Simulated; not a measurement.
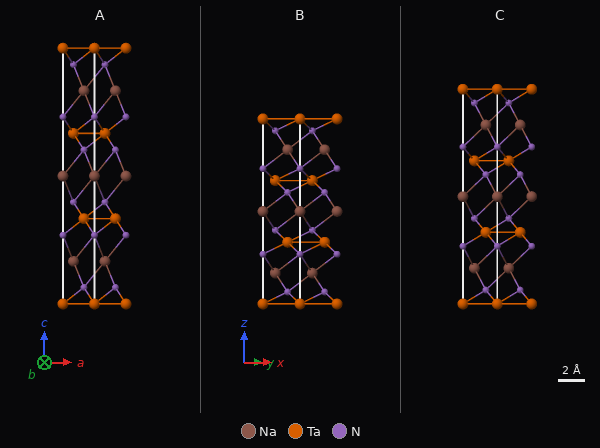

A scan of crystalline NaTaN2 (R-3m): the ratio of the cell's length along z to its lengths across, counted as 1 for the reference, is changed at fixed volume (a c/a path), with the atoms kept at their fractional coordinates. x, y and z are the Cartesian axes of the input. A ball-and-stick model of the conventional cell (3 times the calculation's cell), repeated 2 × 2 × 1 with one cell outlined, seen along the b axis. Lengths and directions refer to the drawn axes.

Computed with an electronic-structure code, DFT PBE, scalar-relativistic, plane waves, PAW. Settings: plane-wave cutoff 420 eV; k-point mesh 12 × 12 × 12; occupations gaussian; smearing width 0.05 eV; no spin polarisation. Energies (free energies at the smearing named) are counted from the cell as listed in its source, which wasn't relaxed.

**Order these geometries by energy, lowest first.**

Lowest first: C (the relative ratio 1.00, 0 meV/atom), B (the relative ratio 0.80, 269 meV/atom), A (the relative ratio 1.30, 488 meV/atom). Over the whole scan: of the computed points the lowest is at the relative ratio 1.00, 0 meV/atom. The unrelaxed reference is under a pressure of 3.1 GPa. The distortion keeps the space group R-3m. At the relative ratio 1.30 the cell of the drawing goes a 3.125 → 2.863 Å, b 3.125 → 2.863 Å, c 16.896 → 20.125 Å. The band gap on the mesh, 1.32 eV in the reference, closes at 1.30.

Run times: 9 of the runs behind this (PBE single point; inputs of 4 atoms) took 6.7 to 8.1 s of wall time each (median 7.1 s), on one thread (processor not recorded). The program was a development build.
